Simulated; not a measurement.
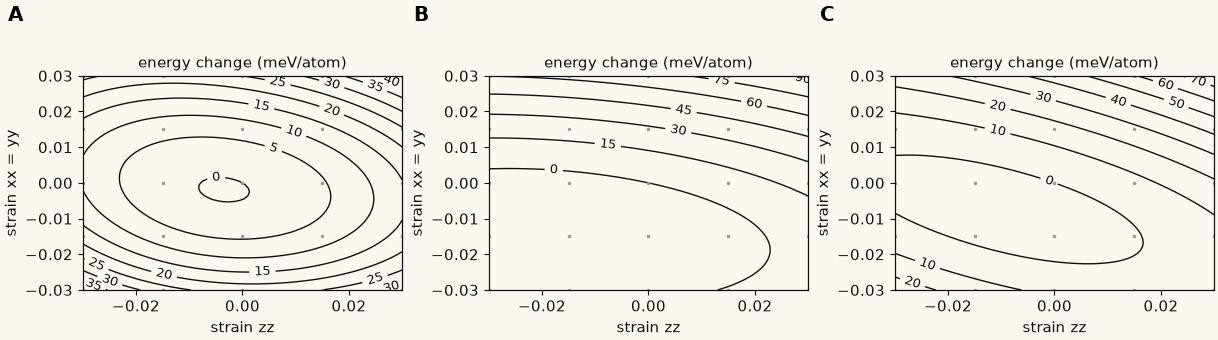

Each panel shows the map of the energy change over strain zz and strain xx = yy for one of these solids: Al₂O₃, P-6m2 (No. 187), 13.5 Å³/atom; AlGaN₂, P-4m2 (No. 115), 10.9 Å³/atom; Si, P6/mmm (No. 191), 14.7 Å³/atom.

Computed with an electronic-structure code: biaxial strain in the xy plane and strain along z of a crystal, fractional coordinates fixed, by plane-wave density functional theory with PAW datasets, free energies less that of the undisturbed cell, pressure positive in compression. Level: LDA, no spin polarisation.

**Match the panels to the solids.**

A is Si (energy change from 0.00 meV/atom to 44.23 meV/atom); B is Al₂O₃ (energy change from −15 meV/atom to 94 meV/atom); C is AlGaN₂ (energy change from −3.32 meV/atom to 77.82 meV/atom).

For Al₂O₃, limits of the calculation: reference crystal is not relaxed.

For AlGaN₂, limits of the calculation: reference crystal is not relaxed.

For Si, limits of the calculation: reference crystal is not relaxed.

Timing: 75 of the runs behind this (LDA single point) took 4.7 to 19 s of wall time each (median 9.8 s), on one thread of AMD EPYC (Zen 3) or Intel Xeon at 2.5 GHz (Skylake/Cascade Lake). The hosts were shared with other jobs. The program was a development build.
